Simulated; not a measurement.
System: Ge on a slab of content Si₂W.

The given structure:
```
CELL_PARAMETERS angstrom
3.20250 0.00000 0.00000
0.00000 3.20250 0.00000
0.00000 0.00000 23.49490
ATOMIC_POSITIONS crystal
Si 0.00000 0.00000 0.36178
W 0.50000 0.50000 0.41684
Si 0.00000 0.00000 0.47189
Si 0.50000 0.50000 0.52567
W 0.00000 0.00000 0.58039
Si 0.50000 0.50000 0.63389
```

Input of one of the runs behind the figure:
```
crystal:
  lattice:
    - [3.2024995627, 0.0, 0.0]
    - [0.0, 3.2024995627, 0.0]
    - [0.0, 0.0, 25.4948902235]
  atoms:
    - { symbol: Si, position: [0.0, 0.0, 0.3334001412] }
    - { symbol: W, position: [0.5, 0.5, 0.3841362679] }
    - { symbol: Si, position: [0.0, 0.0, 0.4348723945] }
    - { symbol: Si, position: [0.5, 0.5, 0.4844341096] }
    - { symbol: W, position: [0.0, 0.0, 0.534859118] }
    - { symbol: Si, position: [0.5, 0.5, 0.5841633353] }
    - { symbol: Ge, position: [0.0, 0.5, 0.6500588926] }
basis:
  ecutwfc: 420
kpoints:
  mp_grid: { grid: [9, 9, 1] }
hamiltonian:
  xc: pbesol
scf:
  occupations: { method: gaussian, width: 0.1 }
output:
  forces: true
  eigenvalues: true
  write_density: true
  write_potential: true
  elf: true
  volumetric_format: npy
relax:
  adjacent_minimum: "off"
  f_tol: 0.03
  max_steps: 70
  constraints: [{ sites: [0, 1, 2] }]
efield:
  axis: 3
  dipole_correction: true
  ramp_width: 0.04
```

Command:
```bash
dft run input.yaml --threads 1 --pin off --max-ram 2560MiB --backend cpu --events-out ev --progress --plain --runs-dir out
```

Computed with an electronic-structure code: adsorption at several starting sites on a slab cut from the named crystal, one adsorbate a surface cell, the lower planes held, the adsorption energy counts from the clean slab and the free, spin-polarised adsorbate, negative where bound, plane waves with PAW datasets, Γ-centred k mesh. Level: PBEsol, no spin polarisation.

crystal formula Si2W; crystal space group number 139; Miller index h 0; Miller index k 0; Miller index l 1; top plane Si; bottom plane Si; planes 6; surface cell (1, 1); slab thickness as cut 6.49 Å; vacuum 17 Å; surface area 10.26 Å²; wave cutoff 420 eV; k mesh 9×9×1; occupations Gaussian; smearing width 0.1 eV; boundary dipole corrected; adsorbate Ge.

Sites are named by a rule of distances and placed in fractions of the cell vectors a and b; the slab's top layers relax too; key: 1 = top site at (0.50, 0.50); 2 = bridge site at (0.00, 0.50); 3 = hollow over site at (0.00, 0.00).

What does the calculation give for the adsorption energy of each starting site?

Among these starts the lowest is no. 3, at −4.644 eV; the next, no. 2, is 0.318 eV higher.

```
starting site  adsorption energy (eV)  height over highest slab atom (Å)  dipole change (e Å)
        no. 1                  -4.127                              2.411               -0.032
        no. 2                  -4.326                              1.892                0.009
        no. 3                  -4.644                              1.532               -0.011
```

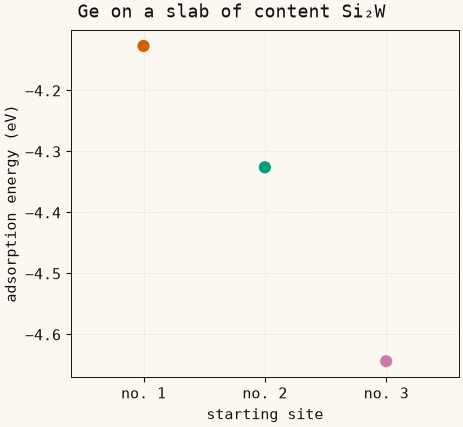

Caveats: xc potential rough in thin density.

Timing: 4 timed runs behind this (PBEsol relaxation; inputs of 6 to 7 atoms) took 24 s to 3.4 min of wall time each, on one thread of AMD EPYC 7R43 (Zen 3) or Intel Xeon 6975P-C (Granite Rapids). The hosts were shared, and the program was a development build.
